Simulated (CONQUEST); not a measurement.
## Run report: SnO, converge calculation

SnO (P1, 4 atoms in the cell), computed with Kohn-Sham DFT of a periodic cell, PBE, PseudoDojo NC PBE, no spin polarisation (CONQUEST 1.3).

The structure derives from a Materials Project entry. It belongs to a series of runs on one base structure; here: scf_tolerance = 1e-06.

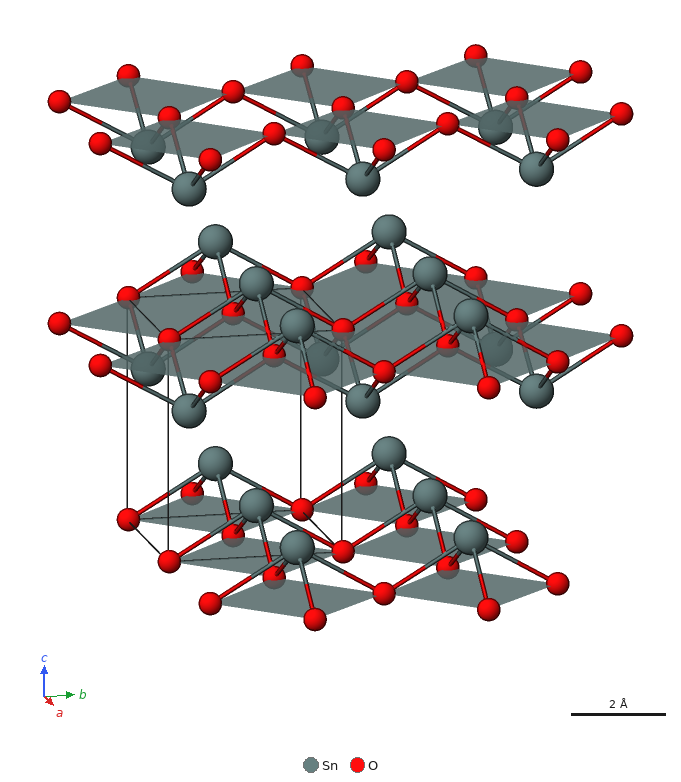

Fig. 1: The structure as given in the input (polyhedral view of the cell of the calculation, repeated 2 × 2 × 2, seen slightly off an axis; polyhedra are completed across the faces of the cell).

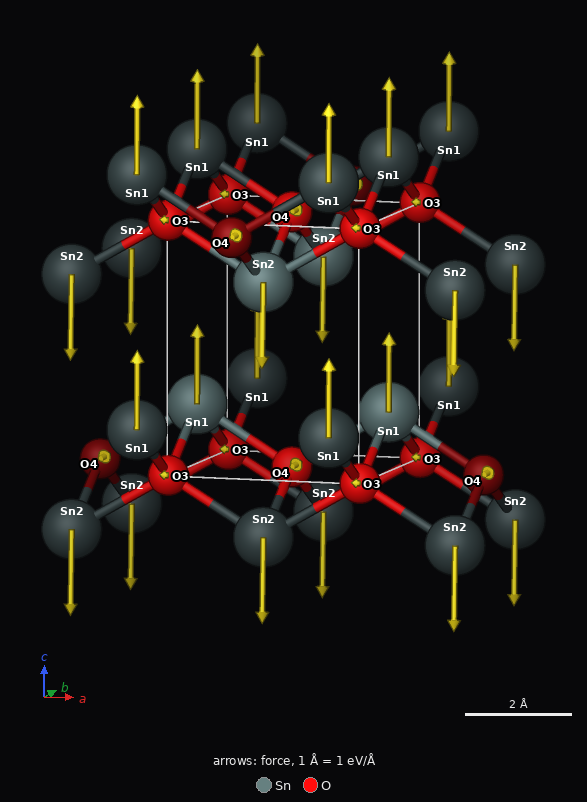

Fig. 2: Forces on the atoms as yellow arrows (ball-and-stick view of the cell of the calculation, seen slightly off an axis; neighbours outside the cell are drawn fainter; atoms are numbered from 1 in the order of the input). The largest act on Sn2 (1.66 eV/Å); Sn1 (1.56 eV/Å). The geometry is not a stationary point of this energy.

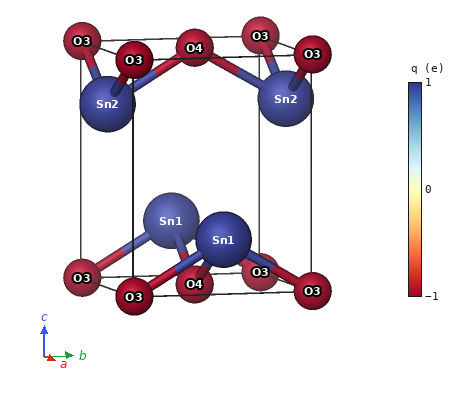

Fig. 3: Mulliken charges, as the colour of each atom (ball-and-stick view of the cell of the calculation, seen slightly off an axis; atoms are numbered from 1 in the order of the input). By element: Sn +0.97 to +0.98 and O −0.97 e.

The input that produced these results follows, with the program's output.

## Input file
```
IO.Title SnO
IO.Coordinates coords.dat
IO.FractionalAtomicCoords T
IO.Iprint 2
IO.Iprint_init 1
General.NumberOfSpecies 2
General.PseudopotentialType hamann
AtomMove.TypeOfRun static
AtomMove.FullStress T
Grid.GridCutoff 150
DM.SolutionMethod diagon
Diag.MPMesh T
Diag.GammaCentred T
Diag.MPMeshX 5
Diag.MPMeshY 5
Diag.MPMeshZ 4
Diag.kT 0.00183747
minE.SCTolerance 1e-06
SC.MaxIters 100
IO.AtomChargeOutput T
%block ChemicalSpeciesLabel
1 118.710 Sn
2 16.000 O
%endblock
```

Launched with:
```bash
OMP_NUM_THREADS=1 Conquest
```

## Log
```
Simulation cell dimensions:     7.2068 a0 x     7.2068 a0 x     9.2349 a0

      Atomic coordinates (a0)
         Atom         X         Y         Z  Species
            1    7.1756    3.6696    2.1262        1
            2    3.6088    0.0230    7.1580        1
            3    0.0248    0.0493    0.0176        2
            4    3.5719    3.5570    0.0149        2

         Monkhorst-Pack mesh:   5 x   5 x   4 gamma-centred
        This calculation includes non-local pseudopotentials,
         with a maximum core radius of      7.58370955

    Job title: SnO
    Job to be run: static calculation

    Ground state search:
      Support functions represented with PAO basis
      1:1 PAO to SF mapping
      Non-spin-polarised electrons
      Solving for the K matrix using diagonalisation
      Using Fermi-Dirac smearing

    Integration grid size:     40 x   40 x   60

    Integration grid spacing:  0.180 a0 x 0.180 a0 x 0.154 a0

    Number of species:  2
    --------------------------------------------------------
    |   #  mass (au)  Charge (e)  SF Rad (a0)  NSF  Label  |
    --------------------------------------------------------
    |   1    118.710      14.000        7.928   18  Sn     |
    |   2     16.000       6.000        5.225   13  O      |
    --------------------------------------------------------
          SCF tolerance:                 0.00000100
          SCF iterations:               100

    The functional used will be GGA PBE96

           radial cut-off to be used is taken to be max PAO cut-off radius for this species:    7.583710

           greatest ang. mom. for making density from PAOs:  2

           radial cut-off to be used is taken to be max PAO cut-off radius for this species:    4.914330

           greatest ang. mom. for making density from PAOs:  2
    Minimum blocs/proc is     1500. Maximum blocs/proc is     1500
    set_atom_dens: In set_atomic_density, electrons :      40.000000000000
 matrix_size & matrix_size_padH =           62          62

    Screened ion int: energy:    -144.409291335720 Ha

    new_SC_potl: Starting.  Tolerance:  0.10000E-05

    PulayMixSC: Starting Pulay mixing, A_up =  0.500 A_dn =  0.500
    PulayMixSC: Spin non-polarised calculation.
          Harris-Foulkes Energy            :      -190.779479971195542 Ha
          (TS=0 as O(N) or entropic contribution is negligible)
          DFT Total Energy                 :      -190.423375941978264 Ha
          Total number of electrons        :        40.000000000000632
    PulayMixSC: Pulay iteration     1 residual:              0.69162E-02
          Harris-Foulkes Energy            :      -190.724203547588331 Ha
          GroundState Energy (E-(1/2)TS)   :      -190.724247123111780 Ha
          Free Energy (E-TS)               :      -190.724290698635230 Ha
          DFT Total Energy                 :      -190.476134559055822 Ha
          Total number of electrons        :        40.000013307207993
    PulayMixSC: Pulay iteration     2 residual:              0.62210E-02
          Harris-Foulkes Energy            :      -190.664353643618597 Ha
          GroundState Energy (E-(1/2)TS)   :      -190.664353794172172 Ha
          Free Energy (E-TS)               :      -190.664353944725718 Ha
          DFT Total Energy                 :      -190.662511499843561 Ha
          Total number of electrons        :        40.000017967424427
    PulayMixSC: Pulay iteration     3 residual:              0.81052E-03
          Harris-Foulkes Energy            :      -190.664549810447852 Ha
          GroundState Energy (E-(1/2)TS)   :      -190.664550362320711 Ha
          Free Energy (E-TS)               :      -190.664550914193597 Ha
          DFT Total Energy                 :      -190.660474048219669 Ha
          Total number of electrons        :        40.000024067282212
    PulayMixSC: Pulay iteration     4 residual:              0.84181E-03
          Harris-Foulkes Energy            :      -190.663504665750764 Ha
          GroundState Energy (E-(1/2)TS)   :      -190.663504899706311 Ha
          Free Energy (E-TS)               :      -190.663505133661857 Ha
          DFT Total Energy                 :      -190.663500046633260 Ha
          Total number of electrons        :        40.000025846492896
    PulayMixSC: Pulay iteration     5 residual:              0.33848E-04
          Harris-Foulkes Energy            :      -190.663502471003596 Ha
          GroundState Energy (E-(1/2)TS)   :      -190.663502710469146 Ha
          Free Energy (E-TS)               :      -190.663502949934724 Ha
          DFT Total Energy                 :      -190.663502290503232 Ha
          Total number of electrons        :        40.000025632829576
    PulayMixSC: Pulay iteration     6 residual:              0.80053E-05
          Harris-Foulkes Energy            :      -190.663502480233944 Ha
          GroundState Energy (E-(1/2)TS)   :      -190.663502720874703 Ha
          Free Energy (E-TS)               :      -190.663502961515434 Ha
          DFT Total Energy                 :      -190.663502373854328 Ha
          Total number of electrons        :        40.000025422821764
    PulayMixSC: Pulay iteration     7 residual:              0.39199E-05
          Harris-Foulkes Energy            :      -190.663502457333436 Ha
          GroundState Energy (E-(1/2)TS)   :      -190.663502697280421 Ha
          Free Energy (E-TS)               :      -190.663502937227406 Ha
          DFT Total Energy                 :      -190.663502447663802 Ha
          Total number of electrons        :        40.000025354798240
    PulayMixSC: Pulay iteration     8 residual:              0.14373E-05
          Harris-Foulkes Energy            :      -190.663502454366721 Ha
          GroundState Energy (E-(1/2)TS)   :      -190.663502694255129 Ha
          Free Energy (E-TS)               :      -190.663502934143537 Ha
          DFT Total Energy                 :      -190.663502453746901 Ha
          Total number of electrons        :        40.000025286213173
    PulayMixSC: Pulay iteration     9 residual:              0.47818E-06
    PulayMixSC: Reached SCF tolerance of  0.47818E-06 after      9 iterations
      | Number of electrons      =        40.000025
      |* band energy as 2Tr[K.H] =       -27.982141511051111 Ha
      |  screened ion-ion energy =      -144.409291335719814 Ha
      |  Ha correction           =        -0.336365693426968 Ha
      |  XC correction           =       -17.935707081411515 Ha
      | GS Energy as E-(1/2)TS   =      -190.663502694255129 Ha
      | Free Energy as E-TS      =      -190.663502934143537 Ha
      |* Harris-Foulkes energy   =      -190.663502454366721 Ha
      |* DFT total energy        =      -190.663502453746901 Ha
      |  estimated accuracy      =        -0.000000000619821 Ha

    force: Forces on atoms (Ha/a0)
    force:  Atom   X              Y              Z
    force:     1   0.0008909831  -0.0022604818   0.0303003675
    force:     2   0.0004303599  -0.0029428084  -0.0321641125
    force:     3  -0.0030741750  -0.0020014696   0.0004003899
    force:     4   0.0017979621   0.0074693548   0.0011703742

    force: Maximum force :        0.03216411(Ha/a0) on atom         2 in z direction
    force: Force Residual:        0.02259094 Ha/a0
    force: Total stress:         -9.67745308     0.14315628     0.05179942 GPa
                             0.14315628    -9.94661503    -0.22221256
                             0.05179942    -0.22221256    -8.63482674
    force: Average pressure:      9.41963162 GPa

    force: Finished force
    get_E_and_F: Change in energy during last step of electronic optimisation:  0.29667E-08

    BIBLIOGRAPHY: Please consider citing the following references in the conquest.bib file

    CONQUEST:         Bowler2002pt, Miyazaki2004, Nakata2020
    Basis:            Bowler2019
    DM:               Bowler:2006xr
    Pseudopotentials: Hamann2013, Bowler2019
    XC functional:    Perdew1996
```

## File coords.dat
```
    7.2068394886     0.0000000000     0.0000000000
    0.0000000000     7.2068394886     0.0000000000
    0.0000000000     0.0000000000     9.2349277318
4
  0.9956720000   0.5091850000   0.2302340000 1 T T T
  0.5007510000   0.0031930000   0.7750980000 1 T T T
  0.0034470000   0.0068460000   0.0019050000 2 T T T
  0.4956290000   0.4935640000   0.0016140000 2 T T T
```

## Summary

```tsv
quantity	value
outcome	converged
space group (tolerance 0.01 Å)	P1 (1)
electrons treated	40
free energy	−5188.2182 eV
Fermi energy of the self-consistent step	−3.947 eV
gap on the k-point mesh	0.82 eV
pressure	9.42 GPa
largest force (length of the vector)	1.661 eV/Å
hardware	1 thread of AMD EPYC (Zen 3), 16 GiB of memory available, shared host
wall time	57 s
peak memory	0.72 GiB
```

## Remarks

The cell is under a pressure of 9.4 GPa at this level, so it is not at its volume of zero pressure.
